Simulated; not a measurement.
## Electronic structure of Ti3AlN (interface cell) in real space

```cif
data_structure
_symmetry_space_group_name_H-M 'P 1'
_symmetry_Int_Tables_number 1
_cell_length_a 5.8360
_cell_length_b 5.8360
_cell_length_c 14.3624
_cell_angle_alpha 90.000
_cell_angle_beta 90.000
_cell_angle_gamma 120.000
_cell_volume 423.63
loop_
_atom_site_label
_atom_site_type_symbol
_atom_site_fract_x
_atom_site_fract_y
_atom_site_fract_z
_atom_site_occupancy
Ti1 Ti 0.49695 0.99390 0.00000 1
Ti2 Ti 0.49695 0.50305 0.00000 1
Ti3 Ti 0.16481 0.32962 0.16565 1
Ti4 Ti 0.83519 0.67038 0.33435 1
Ti5 Ti 0.00610 0.50305 0.00000 1
Ti6 Ti 0.67038 0.83519 0.16565 1
Ti7 Ti 0.32962 0.16481 0.33435 1
Ti8 Ti 0.83519 0.16481 0.33435 1
Ti9 Ti 0.16481 0.83519 0.16565 1
Al1 Al 0.00000 0.00000 0.00000 1
Al2 Al 0.66667 0.33333 0.16369 1
Al3 Al 0.33333 0.66667 0.33631 1
N1 N 0.33333 0.66667 0.08839 1
N2 N 0.00000 0.00000 0.25000 1
N3 N 0.66667 0.33333 0.41161 1
Ti10 Ti 0.50305 0.00610 0.50000 1
Ti11 Ti 0.16481 0.32962 0.83435 1
Ti12 Ti 0.83519 0.67038 0.66565 1
Ti13 Ti 0.67038 0.83519 0.83435 1
Ti14 Ti 0.32962 0.16481 0.66565 1
Ti15 Ti 0.50305 0.49695 0.50000 1
Ti16 Ti 0.83519 0.16481 0.66565 1
Ti17 Ti 0.16481 0.83519 0.83435 1
Al4 Al 0.66667 0.33333 0.83631 1
Al5 Al 0.33333 0.66667 0.66369 1
N4 N 0.33333 0.66667 0.91161 1
N5 N 0.00000 0.00000 0.75000 1
N6 N 0.66667 0.33333 0.58839 1
Ti18 Ti 0.99390 0.49695 0.50000 1
Al6 Al 0.00000 0.00000 0.50000 1
```

Computed without spin polarisation.

Level of theory: DFT PBE, scalar-relativistic, plane waves, PAW.

The density is the valence pseudo-density of a PAW calculation; it isn't the true density close to the nuclei.

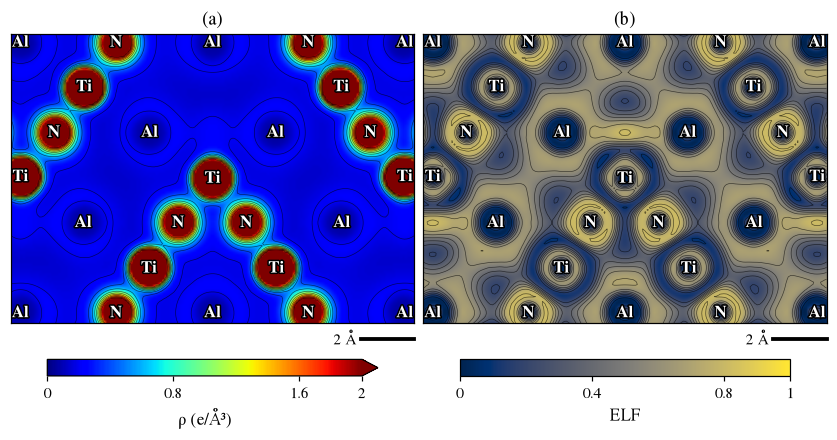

Figure 1. (a) valence charge density (pseudo); (b) electron localisation function on the (110) plane of the calculation cell.

**What does the map show?**

Atoms in the plane: Ti, Al and N. Ti–N (2.03 Å): ρ at the midpoint is about 0.59 e/Å³; the ELF peaks at about 0.80 in the valence shell of N, 0.6 Å from its nucleus, and is about 0.15 at the midpoint (no shared electron pair shows on this line). Ti–Al (2.91 Å): the density is about 0.18 e/Å³ at the midpoint; the ELF is about 0.35 at the midpoint. Ti–N (2.08 Å): ρ at the midpoint is about 0.54 e/Å³; the ELF peaks at about 0.80 in the valence shell of N, 0.7 Å from its nucleus, and is about 0.20 at the midpoint: no localised pair shows between them. Ti–Al (2.98 Å): ρ at the midpoint is about 0.18 e/Å³; the ELF is about 0.45 at the midpoint. Between the atoms the lowest density in this plane is 0.14 e/Å³. The ELF has a maximum of about 0.80 in the space between the atoms, on no atom or two-centre bond. The features right at Ti lie inside the PAW spheres, where the map follows smoothed inner orbitals and isn't to be read closely.

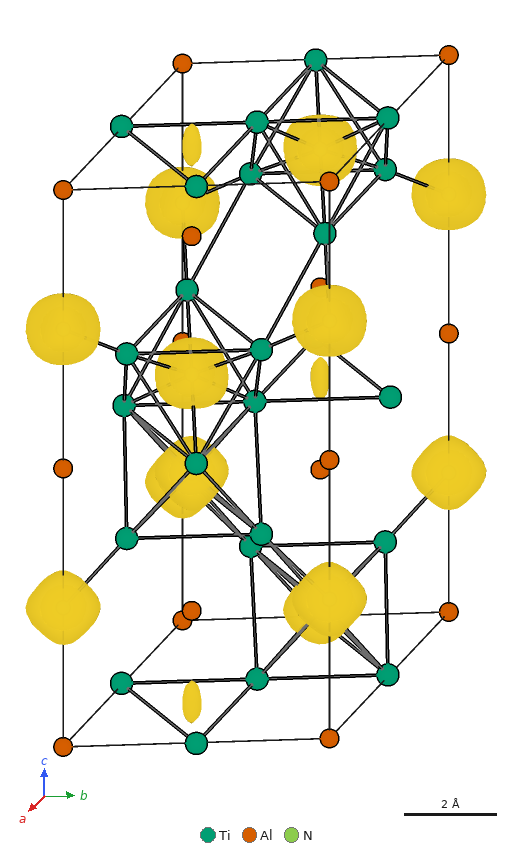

Figure 2. Isosurface of the electron localisation function at 0.75 (yellow), seen at an oblique angle. Core shells and regions of very low density are left out. Sticks mark near contacts.

**Where are the electrons localised?**

The surface consists of six regions wrapped around N (the valence shell of each) and two pockets between the atoms, centred on no nucleus (multi-centre or interstitial), counted in one cell of 30 atoms. Any copies at cell faces, edges or corners count once.


 Ti–Ti (2.86 Å): the ELF is about 0.15 at the midpoint (no shared electron pair shows on this line).

**Does the calculation give a band gap?**

It has no gap at the Fermi level at this level of theory.

A run of the PBE cell relaxation behind this (30 atoms in its input) needed 38 s of wall time on 4 threads of AMD EPYC 9R45 (Zen 5), with a peak memory of 2.2 GiB. Command: `dft run input.yaml --threads 4 --pin off --max-ram 11264MiB --backend cpu --events-out ev --progress --plain --runs-dir out`. The host was shared, and the program was a development build.
